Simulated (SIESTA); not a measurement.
## A series of single points on MoW

System: MoW (Cmmm, 2 atoms in the cell).
Method: Kohn-Sham DFT of a periodic cell, PBE, PseudoDojo 0.4 standard, converted to PSML, no spin polarisation (SIESTA 5.4.2).

The 7 runs differ only in the geometry, by an even scaling of the cell at fixed fractional positions. The structure derives from a Materials Project entry.

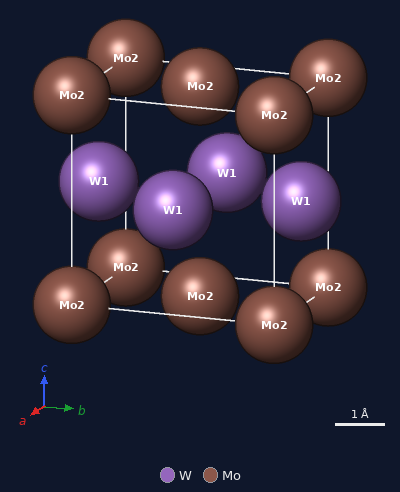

Figure 1. The structure of run 4 (spheres-only view of the cell 2 times as large as that of the calculation, set on its symmetry axes, seen slightly off an axis; atoms are numbered from 1 in the order of the input). An atom can appear more than once, as a periodic image.

## Input of run 4
```
SystemName                      MoW
SystemLabel                     MoW
NumberOfSpecies                 2
NumberOfAtoms                   2
%block ChemicalSpeciesLabel
  1  74 W
  2  42 Mo
%endblock ChemicalSpeciesLabel

LatticeConstant                 1.0 Ang
%block LatticeVectors
     1.5792827000    -2.2342993900     0.0000000000
     1.5792827000     2.2342993900     0.0000000000
     0.0000000000     0.0000000000     4.4865940400
%endblock LatticeVectors
AtomicCoordinatesFormat         Fractional
%block AtomicCoordinatesAndAtomicSpecies
     0.5000000000     0.5000000000     0.5000000000  1  W
     0.0000000000     0.0000000000     0.0000000000  2  Mo
%endblock AtomicCoordinatesAndAtomicSpecies

%block kgrid.MonkhorstPack
   10   0   0  0.0
    0  10   0  0.0
    0   0   6  0.0
%endblock kgrid.MonkhorstPack
XC.Functional                   GGA
XC.Authors                      PBE
PAO.BasisSize                   DZP
PAO.EnergyShift                 0.003 Ry
Mesh.Cutoff                     800 Ry
OccupationFunction              FD
ElectronicTemperature           0.05 eV
MaxSCFIterations                120
SCF.MustConverge                false
SCF.Mixer.Method                Pulay
SCF.Mixer.Weight                0.25
SCF.Mixer.History               8
SCF.DM.Tolerance                5.0e-05
SCF.H.Tolerance                 1.0e-03 eV
WriteForces                     true
Charge.Mulliken                 end
Charge.Hirshfeld                end
Charge.Voronoi                  end
SaveRho                         true
SaveElectrostaticPotential      true
%block PAO.Basis
  W 5
  n=5 0 2
    3.045 0.000
  n=6 0 2
    7.641 0.000
  n=5 1 2
    3.655 0.000
  n=6 1 1
    7.641
  n=5 2 2
    6.655 0.000
  Mo 5
  n=4 0 2
    3.234 0.000
  n=5 0 2
    8.986 0.000
  n=4 1 2
    3.729 0.000
  n=5 1 1
    8.986
  n=4 2 2
    6.762 0.000
%endblock PAO.Basis
```

Command:
```bash
siesta MoW.fdf > MoW.out 2>&1
```

Lattice vectors (Å) and fractional positions of run 4:
```
   1.579283   -2.234299    0.000000
   1.579283    2.234299    0.000000
   0.000000    0.000000    4.486594
W   0.500000  0.500000  0.500000
Mo  0.000000  0.000000  0.000000
```

Run 3 has the same physical settings and fractional positions; its lattice vectors (Å) are:
```
   1.568683   -2.219304    0.000000
   1.568683    2.219304    0.000000
   0.000000    0.000000    4.456482
```

## Results, with one run withheld

```tsv
run	volume per atom (Å³)	free energy per atom, from the lowest run given (meV)	pressure (GPa)
1	14.881	105.07	28.28
2	15.198	57.34	20.20
3	15.515	?	?
4	15.831	6.07	6.17
5	16.148	0.00	0.15
6	16.465	5.11	−5.21
7	16.781	20.23	−10.00
```

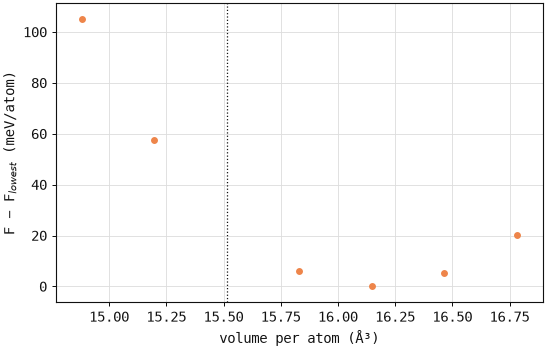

Figure 2. Free energy per atom of the runs given; the dotted line marks run 3.

Fit the runs given and predict run 3.

A cubic polynomial in V^(−2/3) (the Birch–Murnaghan form), fitted to the 6 runs given, misses them by at most 0.10 meV per atom. With x = V^(−2/3) − 0.15841 Å⁻², it reads F = 5.0726 + 5242.2 x + 1.3461e+06 x² + 7.889e+05 x³ (meV per atom). At run 3 it gives 24.78 meV per atom, and the run itself gives 24.75. The slope of the fit gives a pressure −dF/dV of 12.80 GPa there, and the run prints 12.87 GPa. The two needn't agree exactly: the fit is approximate, and the printed stress carries an error of its own. The fit has its minimum at 16.158 Å³ per atom, where V d²F/dV² gives 289 GPa. Cell shape and fractional positions are held, so this is the stiffness under even scaling; the relaxed bulk modulus wasn't computed.

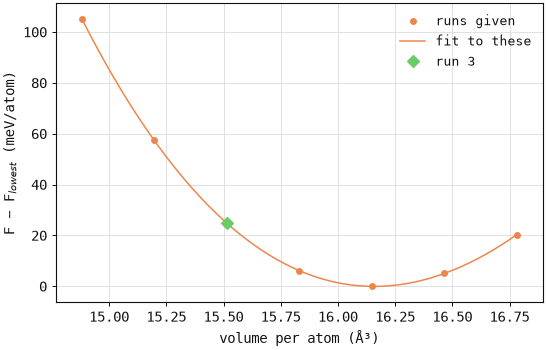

Figure 3. The fit and the withheld run.

## Some lines of the output (run 3)
```
[...]
outcell: Cell volume (Ang**3)        :     31.0295
stepf: Fermi-Dirac step function
siesta: Etot    =     -3974.328086
siesta: FreeEng =     -3974.335159
        iscf     Eharris(eV)        E_KS(eV)     FreeEng(eV)     dDmax    Ef(eV) dHmax(eV)
siesta: E_KS(eV) =            -3975.6946
siesta: E_KS - E_eggbox =     -3975.6946
siesta: Etot    =     -3975.694615
siesta: FreeEng =     -3975.704923
siesta:         Fermi =      -4.823180
siesta: Cell volume =         31.029451 Ang**3
    Orbital volume contribution        =           2.867365 eV
```

Notes: Points of doubt noted for this run: mulliken charges of long orbitals. Spin–orbit coupling is left out, which matters for W. With a small basis of atomic orbitals these values can differ much from converged plane-wave results.

Run times: 7 timed runs behind this (PBE single point; inputs of 2 atoms) needed 78 to 89 s of wall time each (median 82 s), on one thread of Arm Neoverse V2. The hosts were shared, so the times are rough.
